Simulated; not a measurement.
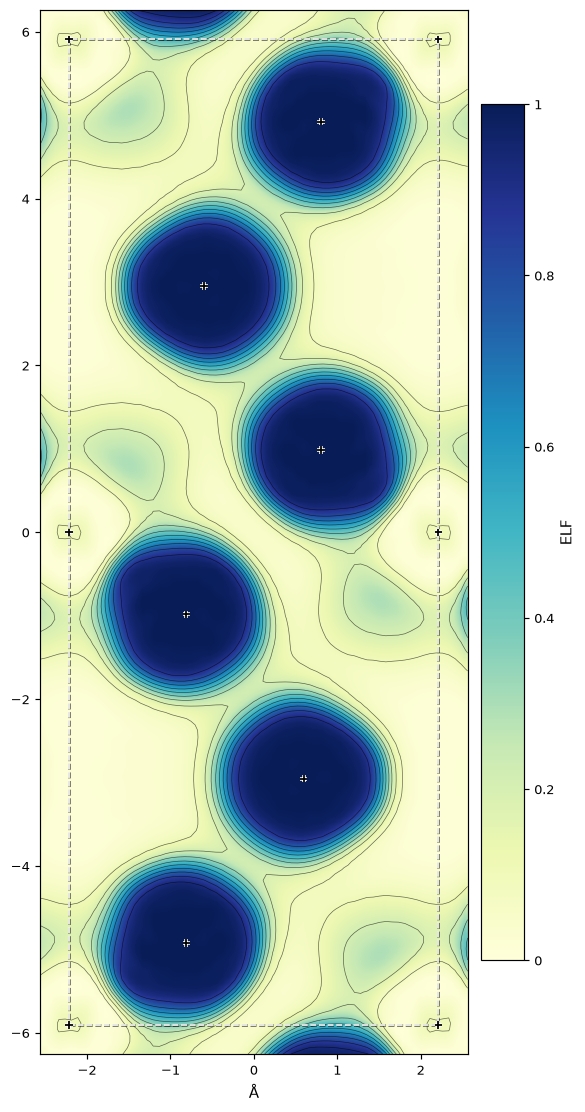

The ELF on a plane through atoms (crosses mark nuclei in the plane).

Computed with DFT PBE, scalar-relativistic, plane waves, PAW.

Candidates:
A. AlH$_{3}$, a = 4.43 Å, b = 4.43 Å, c = 11.81 Å, α = 90.00°, β = 90.00°, γ = 120.00°. Space group R-3c; a generated structure, not necessarily the stable one; changed on purpose from its base cell (volume × 0.97, shape and atoms relaxed).
B. InAs, a = 6.19 Å, b = 6.19 Å, c = 6.19 Å, α = 90.00°, β = 90.00°, γ = 90.00°. Space group F-43m.
C. SnF$_{4}$, a = 4.17 Å, b = 4.17 Å, c = 9.25 Å, α = 90.00°, β = 90.00°, γ = 90.00°. Space group I4/mmm; a generated structure, not necessarily the stable one; changed on purpose from its base cell (volume × 1.06, shape and atoms relaxed).

### Which system is this?

Candidate A: AlH$_{3}$ on the (100) plane of the conventional cell, which holds Al and H. Al–H (1.72 Å): the ELF climbs to about 1 towards the hydrogen.

Wall times: PBE cell relaxation (2 atoms), 23 s on one thread of Arm Neoverse V2; PBE fixed-volume relaxation (2 runs, 5 to 8 atoms), 8.3 to 54 s each on one thread of Arm Neoverse V1. The times give a sense of scale, and aren't a controlled comparison. The hosts were shared with other jobs. The program was a development build.
